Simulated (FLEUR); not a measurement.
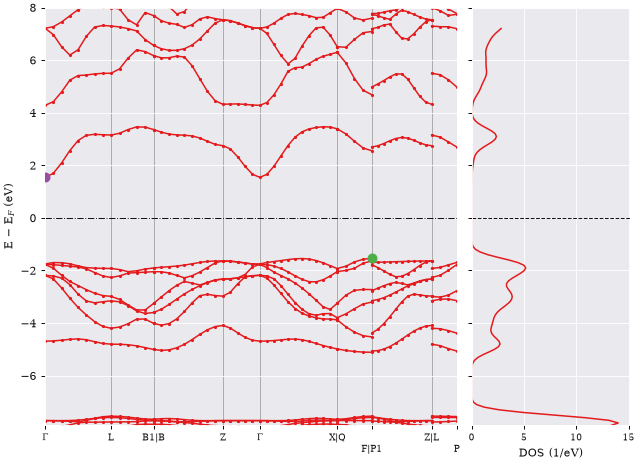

What does this figure show?

Band structure and density of states of CdCl$_{2}$, space group R-3m (No. 166), 3 atoms in the primitive cell (a = 3.850 Å, c = 17.460 Å (hexagonal axes)). Computed with FLEUR: LDA, all-electron, no spin polarisation, no spin-orbit coupling, 8×8×8 k mesh, Fermi-Dirac smearing of 0.05 eV. Energies are counted from the Fermi level. The DOS curve is built from the levels of the k mesh with Gaussians 0.55 eV wide, which also blur the band edges; ripples of that width can come from the mesh.

The material is gapped. The gap along this path is 3.08 eV and indirect, from the valence-band top at F to the conduction-band bottom at Γ; the smallest direct gap is 3.29 eV, at Γ. At Z the top valence band lies only 0.10 eV lower. The top valence level at F is a single band, not degenerate (spin aside). The next level lies only 0.09 eV lower. The top valence band spans 0.5 eV and the lowest conduction band 1.9 eV. The direct gaps are 4.39 eV at P, 4.38 eV at Z and 5.08 eV at L.

The cell's inner coordinates are idealised or old. LDA, GGA and most meta-GGA functionals understate gaps. In reduced coordinates of the cell that was run, L is (0.5, 0, 0), B1 is (0.5, 0.191, −0.191), B is (0.809, 0.5, 0.191), Z is (0.5, 0.5, 0.5), X is (0.345, 0, −0.345), Q is (0.655, 0.345, 0), F is (0.5, 0.5, 0), P1 is (0.655, 0.655, 0.191) and P is (0.809, 0.345, 0.345).

Timing: the LDA band structure behind this (3 atoms in its input) took 2.9 min of wall time on 4 MPI ranks of Arm Neoverse V1. The command was `inpgen -f crystal.txt -profile fastHighL; mpirun -n 4 fleur_MPI -pe_per_kpt 1; mpirun -n 4 fleur_MPI -pe_per_kpt 1 (bands)`. The host was shared, so the time is rough.
